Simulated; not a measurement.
# K2Se (Fm-3m): single point with PBE

Aim: the single point of K2Se with PBE.

Everything below comes from runs of the program. Logs are shortened: lines on timing, memory, paths and dates and some standing lists are left out, and cuts for length are marked.

**1. The crystal as given**

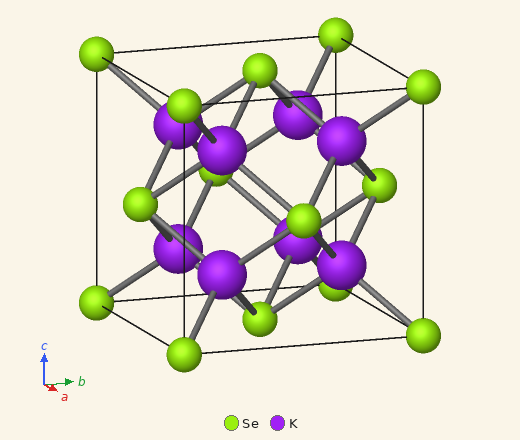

The structure, seen slightly off an axis (selenium green, potassium purple).

**2. Single point, PBE**

Input file input.yaml:

```yaml
crystal:
  lattice:
    - [0.0, 3.838, 3.838]
    - [3.838, 0.0, 3.838]
    - [3.838, 3.838, 0.0]
  atoms:
    - { symbol: Se, position: [0.0, 0.0, 0.0] }
    - { symbol: K, position: [0.75, 0.75, 0.75] }
    - { symbol: K, position: [0.25, 0.25, 0.25] }
kpoints:
  mp_grid: { grid: [4, 4, 4] }
scf:
  occupations: { method: fermi_dirac, width: 0.03 }
hamiltonian:
  xc: pbe
  pseudopotentials: { kind: all_electron, lapw: { basis_error: 0.002 } }
output:
  forces: true
  stress: true
  eigenvalues: true
```

Potentials or basis: all-electron LAPW, scalar-relativistic.

On the command line:

```sh
$ dft run input.yaml --threads 2 --pin off --max-ram 6144MiB --backend cpu --events-out ev --progress --plain --runs-dir out
```

What it wrote:

```text
Warning: RAYON_NUM_THREADS=2 ignored (pool sized by the plan → 2); use --threads N
LAPW: plane waves up to 5.494 Å⁻¹, error target 2.0e-3 eV per atom; small_component_spin mean_spin; K in spheres of 1.674 Å, 9 of its electrons in bands, Dirac shells []; Se in spheres of 1.650 Å, 24 of its electrons in bands, Dirac shells [] (how accurate: hamiltonian.pseudopotentials.lapw.basis_error, Limitations)
Engine: dft, aarch64-unknown-linux-gnu
Pseudopotentials: kind: all_electron
Pseudopotential: Se, LAPW, valence charge 24, lapw/all_electron/scalar/gaussian/Se, Koelling and Harmon's equation, gaussian nucleus
Pseudopotential: K, LAPW, valence charge 9, lapw/all_electron/scalar/gaussian/K, Koelling and Harmon's equation, gaussian nucleus
Functional definition: PBE
  parameter kappa = 0.804
  parameter beta = 0.06672455060314922
  exchange = pbe_x(kappa = kappa, mu = beta*pi^2/3)
  correlation = pbe_c(beta = beta)
Crystal: 3 atoms, lattice volume = 113.069 Å³
Basis set: ecut = 114.98847055573121 eV, 331 PW (Γ), exchange–correlation at level 2
Bands: 26, of which v1, the nominal top of the filled ones, is band 21 counted from 1 (20 counted from 0)
Symmetry: 48 space group operations
Space group: Fm-3m (ITA 225), of the structure as read, at distance tolerance 4.8e-5 Å
k-points: 8 of 64
Non-local potential: Se, projectors of the file, none
Non-local potential: K, projectors of the file, none
Initial density: superposition of atomic densities (chi_scale 0.1, normalization cell, long waves kept (reshape's long-wave potential 0.00 eV rms))
Initial wavefunctions: plane waves of lowest kinetic energy (no species holds an atomic orbital)
Functional: x = pbe(κ = 0.804, μ = 0.2195149727645171), c = pbe(β = 0.06672455060314922)
iter 1 solved again at ethr=5.77e-3 eV; its pass at ethr=1.00e-1 eV (dr2=2.42e0 eV) is discarded
SCF iter   1: F=—  HF=-98899.259943 eV  |F-HF|=—  |Δ(HF+E_count)|=         —  Δρ=2.41e-2  dr2=2.42e0  ethr=5.77e-3  ⟨swp⟩=2.0  Hψ=1371  notcnv=0
preconditioner: auto → none  [insulator: Δε(μ)=3.386 eV  Ē_g=14.394 eV  σ=0.030 eV  W_gap=1.00  n_scr=14 (ndim 8)  ℏωp=15.6 eV  f_vac=0.051  D(μ)=0.00/eV (n_scr^D=0)  ε∞_Penn≈2.2]
iter 2 solved again at ethr=5.80e-5 eV; its pass at ethr=5.77e-3 eV (dr2=2.44e-2 eV) is discarded
SCF iter   2: F=—  HF=-98898.285336 eV  |F-HF|=—  |Δ(HF+E_count)|=   9.75e-1  Δρ=4.38e-3  dr2=2.44e-2  ethr=5.80e-5  ⟨swp⟩=2.2  Hψ=1187  notcnv=0
SCF iter   3: F=—  HF=-98898.209591 eV  |F-HF|=—  |Δ(HF+E_count)|=   7.57e-2  Δρ=3.36e-3  dr2=4.80e-2  ethr=5.80e-5  ⟨swp⟩=3.0  Hψ=762  notcnv=0
SCF iter   4: F=—  HF=-98898.218412 eV  |F-HF|=—  |Δ(HF+E_count)|=         —  Δρ=8.16e-4  dr2=2.48e-3  ethr=5.80e-5  ⟨swp⟩=3.0  Hψ=732  notcnv=0
the basis was enlarged: its passes take 50.2 KiB over the memory plan, 2 of 2 planned eigensolver slots
SCF iter   5: F=—  HF=-98898.219544 eV  |F-HF|=—  |Δ(HF+E_count)|=   1.13e-3  Δρ=1.52e-4  dr2=5.18e-5  ethr=5.90e-6  ⟨swp⟩=3.0  Hψ=734  notcnv=0
SCF iter   6: F=—  HF=-98898.219758 eV  |F-HF|=—  |Δ(HF+E_count)|=   2.14e-4  Δρ=3.44e-5  dr2=5.08e-6  ethr=1.23e-7  ⟨swp⟩=3.0  Hψ=720  notcnv=0
SCF iter   7: F=—  HF=-98898.219761 eV  |F-HF|=—  |Δ(HF+E_count)|=   2.91e-6  Δρ=1.05e-5  dr2=4.77e-7  ethr=1.21e-8  ⟨swp⟩=3.0  Hψ=693  notcnv=0
SCF iter   8: F=-98898.219761 eV  HF=-98898.219761 eV  |F-HF|=2.09e-8  |Δ(HF+E_count)|=   3.28e-8  Δρ=1.32e-6  dr2=4.91e-9  ethr=1.14e-9  ⟨swp⟩=3.0  Hψ=692  notcnv=0
SCF 1 converged in 8 iterations: F = -98898.219761 eV  dr2 = 4.91e-9
SCF converged after 8 iterations
Free energy (F): -98898.219761 eV
Harris-Foulkes:  -98898.219761 eV  (|F-HF|=2.09e-8)
Internal energy: -98898.219761 eV  (E = F + TS)
E sigma→0 (E₀):  -98898.219761 eV
Fermi energy:    4.309814 eV
--- Per-component energies (eV) ---
  E_band       = -1885.428514
  E_kinetic    = 100691.666387
  E_xc         = -4217.837161
  E_electrostatic = -195372.048987  (all electrons and nuclei)
  E_smearing   = -0.000000  (= −TS)
  E_closure    = 0.000000  (closes the sum)
  E_atoms      = -98889.355647  (free atoms, spherical and without spin; not in F)
  Σ components = -98898.219761   (vs F -98898.219761, Δ=0.00e0)
  Basis errors (estimates in eV, not in F): energy 8.4e-4 per atom: plane waves 7.5e-4 (4.2e-4 summed), levels above the bands 1.7e-83, relativity 9.2e-8, radial functions 8.9e-5, core shells 1.3e-7; eigenvalues (radial functions only) 4.2e-6; not estimated: angular momenta, meshes, grids; target (lapw.basis_error) 2.0e-3; muffin-tin radii K 1.674 Å, Se 1.650 Å
--- Forces (eV/Å), atoms counted from 1 ---
  atom   1  Se     0.00000000     0.00000000    -0.00000000
  atom   2  K     -0.00000000     0.00000000    -0.00000000
  atom   3  K     -0.00000000     0.00000000     0.00000000
  max |Σ_I F_I| component: 1.85e-17 eV/Å
--- Stress (GPa, compression-positive) ---
        0.463933       0.000000       0.000000
        0.000000       0.463933       0.000000
        0.000000       0.000000       0.463933
  P = ⅓ Tr σ = 0.4639 GPa (4.639 kbar)
--- Band table (eV; the first three rows and the last of 8) ---
  k-point 0: bands = ["-201.9775", "-141.4430", "-141.4430", "-141.4430", "-41.6546", "-41.6546", "-41.6546", "-41.6529", "-41.6529", "-26.1587", "-26.1042", "-9.7346", "-9.7346", "-9.7346", "-9.5568", "-9.5568", "-9.5568", "-6.8393", "3.0473", "3.0473", "3.0473", "5.3340", "8.5037", "8.5037", "10.5084", "10.5084"]
  k-point 1: bands = ["-201.9775", "-141.4430", "-141.4430", "-141.4430", "-41.6546", "-41.6546", "-41.6546", "-41.6529", "-41.6529", "-26.1504", "-26.1119", "-9.7270", "-9.7114", "-9.7114", "-9.6195", "-9.5854", "-9.5854", "-6.7555", "2.6983", "3.0982", "3.0982", "6.4027", "8.5574", "8.5574", "9.3832", "10.1959"]
  k-point 2: bands = ["-201.9775", "-141.4430", "-141.4430", "-141.4430", "-41.6546", "-41.6546", "-41.6546", "-41.6529", "-41.6529", "-26.1308", "-26.1308", "-9.7335", "-9.6641", "-9.6553", "-9.6553", "-9.6470", "-9.6470", "-6.6773", "2.5239", "3.1489", "3.1489", "7.6976", "7.8786", "8.7171", "8.7171", "10.4818"]
  k-point 7: bands = ["-201.9775", "-141.4430", "-141.4430", "-141.4430", "-41.6546", "-41.6546", "-41.6546", "-41.6529", "-41.6529", "-26.1306", "-26.1306", "-9.8765", "-9.7987", "-9.6566", "-9.6566", "-9.5187", "-9.5167", "-6.6359", "2.7856", "2.7856", "3.1619", "6.7981", "8.7157", "8.7157", "9.4998", "10.1726"]
```

Wall time 1.9 s (2 threads of Arm Neoverse V2, shared host); peak memory 0.23 GiB.

Results:

- Free energy: -98898.2198 eV
- Pressure: 0.5 GPa
- Band gap on the k mesh: 2.15 eV, indirect (least direct gap 2.29 eV)
